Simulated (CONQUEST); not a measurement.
Run report: PtS, single-point calculation at one volume of an equation of state

System: PtS (4 atoms in the cell).
Method: Kohn-Sham DFT of a periodic cell, PBEsol, PseudoDojo NC PBEsol, no spin polarisation (CONQUEST 1.3).

The structure derives from a Materials Project entry. It belongs to a series of runs on one base structure; here: volume scaled by 1.0.

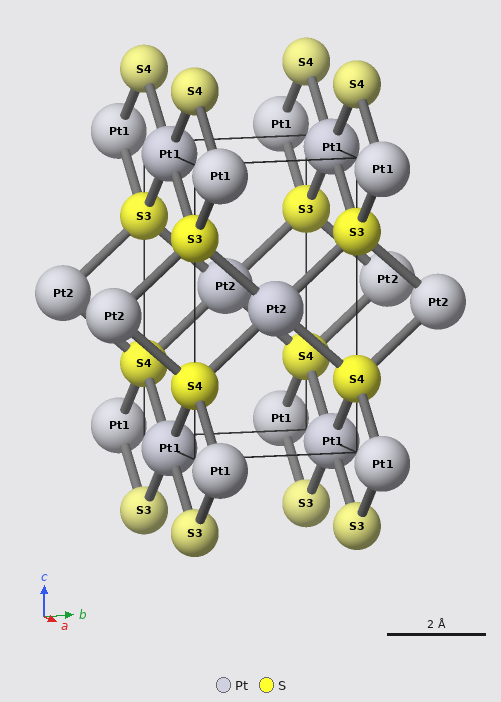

Figure 1. The structure (ball-and-stick view of the cell of the calculation, seen slightly off an axis; neighbours outside the cell are drawn fainter; atoms are numbered from 1 in the order of the input). An atom can appear more than once, as a periodic image. Near neighbours in the periodic cell (some may lie outside the picture): Pt has 4 S at 2.32 Å; S has 4 Pt at 2.32 Å.

**Results in brief**

| quantity | value |
| --- | --- |
| outcome | converged |
| space group (tolerance 0.01 Å) | P4₂/mmc (131) |
| electrons treated | 48 |
| free energy | −7705.1206 eV |
| gap on the k-point mesh | 0.15 eV |
| pressure | 0.42 GPa |
| largest force (length of the vector) | under 0.001 eV/Å |
| hardware | 1 thread of Intel Xeon @ 2.50GHz (Skylake/Cascade Lake), 189 GiB of memory available, shared host |
| wall time | 2.7 min |
| peak memory | 0.61 GiB |

**Notes**

Spin–orbit coupling is left out, which matters for Pt.

**Input**
```
IO.Title PtS
IO.Coordinates coords.dat
IO.FractionalAtomicCoords T
IO.Iprint 2
IO.Iprint_init 1
General.NumberOfSpecies 2
General.PseudopotentialType hamann
AtomMove.TypeOfRun static
AtomMove.FullStress T
Grid.PointsAlongX 36
Grid.PointsAlongY 36
Grid.PointsAlongZ 60
DM.SolutionMethod diagon
Diag.MPMesh T
Diag.GammaCentred T
Diag.MPMeshX 8
Diag.MPMeshY 8
Diag.MPMeshZ 5
Diag.kT 0.00183747
minE.SCTolerance 1e-6
SC.MaxIters 100
IO.AtomChargeOutput T
%block ChemicalSpeciesLabel
1 195.080 Pt
2 32.070 S
%endblock
```

Launched with:
```bash
OMP_NUM_THREADS=1 Conquest
```

**What the program printed**
```
Simulation cell dimensions:     6.6036 a0 x     6.6036 a0 x    11.5581 a0

      Atomic coordinates (a0)
         Atom         X         Y         Z  Species
            1    3.3018    0.0000    0.0000        1
            2    0.0000    3.3018    5.7791        1
            3    0.0000    0.0000    8.6686        2
            4    0.0000    0.0000    2.8895        2

         Monkhorst-Pack mesh:   8 x   8 x   5 gamma-centred
        This calculation includes non-local pseudopotentials,
         with a maximum core radius of      7.20632768

    Job title: PtS
    Job to be run: static calculation

    Ground state search:
      Support functions represented with PAO basis
      1:1 PAO to SF mapping
      Non-spin-polarised electrons
      Solving for the K matrix using diagonalisation
      Using Fermi-Dirac smearing

    Integration grid size:     36 x   36 x   60

    Integration grid spacing:  0.183 a0 x 0.183 a0 x 0.193 a0

    Number of species:  2
    --------------------------------------------------------
    |   #  mass (au)  Charge (e)  SF Rad (a0)  NSF  Label  |
    --------------------------------------------------------
    |   1    195.080      18.000        7.513   19  Pt     |
    |   2     32.070       6.000        6.357   13  S      |
    --------------------------------------------------------
          SCF tolerance:                 0.00000100
          SCF iterations:               100

    LibXC version:  6. 2. 2
    Using the GGA functional Perdew, Burke & Ernzerhof SOL
    Using the GGA functional Perdew, Burke & Ernzerhof SOL

           radial cut-off to be used is taken to be max PAO cut-off radius for this species:    7.206328

           greatest ang. mom. for making density from PAOs:  2

           radial cut-off to be used is taken to be max PAO cut-off radius for this species:    6.083497

           greatest ang. mom. for making density from PAOs:  2
    Minimum blocs/proc is     1215. Maximum blocs/proc is     1215
    set_atom_dens: In set_atomic_density, electrons :      48.000000000000
 matrix_size & matrix_size_padH =           64          64

    Screened ion int: energy:    -219.222196486217 Ha

    new_SC_potl: Starting.  Tolerance:  0.10000E-05

    PulayMixSC: Starting Pulay mixing, A_up =  0.500 A_dn =  0.500
    PulayMixSC: Spin non-polarised calculation.
          Harris-Foulkes Energy            :      -283.207530037136735 Ha
          GroundState Energy (E-(1/2)TS)   :      -283.207531202853147 Ha
          Free Energy (E-TS)               :      -283.207532368569503 Ha
          DFT Total Energy                 :      -283.082018627873254 Ha
          Total number of electrons        :        47.999999999999133
    PulayMixSC: Pulay iteration     1 residual:              0.42882E-02
          Harris-Foulkes Energy            :      -283.174995971407213 Ha
          GroundState Energy (E-(1/2)TS)   :      -283.174999489026959 Ha
          Free Energy (E-TS)               :      -283.175003006646705 Ha
          DFT Total Energy                 :      -283.123403496582114 Ha
          Total number of electrons        :        48.000023807613331
    PulayMixSC: Pulay iteration     2 residual:              0.19668E-02
          Harris-Foulkes Energy            :      -283.160671487331342 Ha
          GroundState Energy (E-(1/2)TS)   :      -283.160679359240362 Ha
          Free Energy (E-TS)               :      -283.160687231149439 Ha
          DFT Total Energy                 :      -283.152923922233128 Ha
          Total number of electrons        :        48.000031790119380
    PulayMixSC: Pulay iteration     3 residual:              0.11141E-02
          Harris-Foulkes Energy            :      -283.157929190247160 Ha
          GroundState Energy (E-(1/2)TS)   :      -283.157953414742281 Ha
          Free Energy (E-TS)               :      -283.157977639237401 Ha
          DFT Total Energy                 :      -283.157895378907199 Ha
          Total number of electrons        :        48.000042358318900
    PulayMixSC: Pulay iteration     4 residual:              0.75987E-04
          Harris-Foulkes Energy            :      -283.157913769823381 Ha
          GroundState Energy (E-(1/2)TS)   :      -283.157936406934937 Ha
          Free Energy (E-TS)               :      -283.157959044046493 Ha
          DFT Total Energy                 :      -283.157912761138618 Ha
          Total number of electrons        :        48.000043179229017
    PulayMixSC: Pulay iteration     5 residual:              0.19527E-04
          Harris-Foulkes Energy            :      -283.157914481900661 Ha
          GroundState Energy (E-(1/2)TS)   :      -283.157936574307826 Ha
          Free Energy (E-TS)               :      -283.157958666714990 Ha
          DFT Total Energy                 :      -283.157914460060226 Ha
          Total number of electrons        :        48.000043046789912
    PulayMixSC: Pulay iteration     6 residual:              0.21035E-05
          Harris-Foulkes Energy            :      -283.157914436391195 Ha
          GroundState Energy (E-(1/2)TS)   :      -283.157936456111713 Ha
          Free Energy (E-TS)               :      -283.157958475832288 Ha
          DFT Total Energy                 :      -283.157914436176839 Ha
          Total number of electrons        :        48.000044138355385
    PulayMixSC: Pulay iteration     7 residual:              0.33071E-06
    PulayMixSC: Reached SCF tolerance of  0.33071E-06 after      7 iterations
      | Number of electrons      =        48.000044
      |* band energy as 2Tr[K.H] =       -52.408492035228171 Ha
      |  screened ion-ion energy =      -219.222196486216632 Ha
      |  Ha correction           =         1.919947328939885 Ha
      |  XC correction           =       -13.447171878789151 Ha
      | GS Energy as E-(1/2)TS   =      -283.157936456111713 Ha
      | Free Energy as E-TS      =      -283.157958475832288 Ha
      |* Harris-Foulkes energy   =      -283.157914436391195 Ha
      |* DFT total energy        =      -283.157914436176839 Ha
      |  estimated accuracy      =        -0.000000000214357 Ha

    force: Forces on atoms (Ha/a0)
    force:  Atom   X              Y              Z
    force:     1  -0.0000000000   0.0000000000   0.0000000000
    force:     2  -0.0000000000   0.0000000000  -0.0000000000
    force:     3  -0.0000000000  -0.0000000000   0.0000000000
    force:     4  -0.0000000000  -0.0000000000  -0.0000000000

    force: Maximum force :        0.00000000(Ha/a0) on atom         2 in z direction
    force: Force Residual:        0.00000000 Ha/a0
    force: Total stress:         -0.02814714     0.00000000     0.00000000 GPa
                             0.00000000    -0.02814714    -0.00000000
                             0.00000000    -0.00000000    -1.20528864
    force: Average pressure:      0.42052764 GPa

    force: Finished force
    get_E_and_F: Change in energy during last step of electronic optimisation:  0.45509E-07

    BIBLIOGRAPHY: Please consider citing the following references in the conquest.bib file

    CONQUEST:         Bowler2002pt, Miyazaki2004, Nakata2020
    Basis:            Bowler2019
    DM:               Bowler:2006xr
    Pseudopotentials: Hamann2013, Bowler2019
    XC references from LibXC:
```

**File coords.dat**
```
    6.6035756227     0.0000000000     0.0000000000
    0.0000000000     6.6035756227     0.0000000000
    0.0000000000     0.0000000000    11.5581203498
4
  0.5000000000   0.0000000000   0.0000000000 1 T T T
  0.0000000000   0.5000000000   0.5000000000 1 T T T
  0.0000000000   0.0000000000   0.7500000000 2 T T T
  0.0000000000   0.0000000000   0.2500000000 2 T T T
```

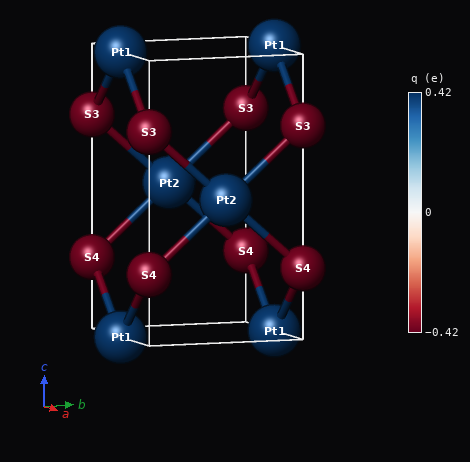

Figure 2. Mulliken charges, as the colour of each atom (ball-and-stick view of the cell of the calculation, seen slightly off an axis; atoms are numbered from 1 in the order of the input). By element: Pt +0.40 and S −0.40 e.
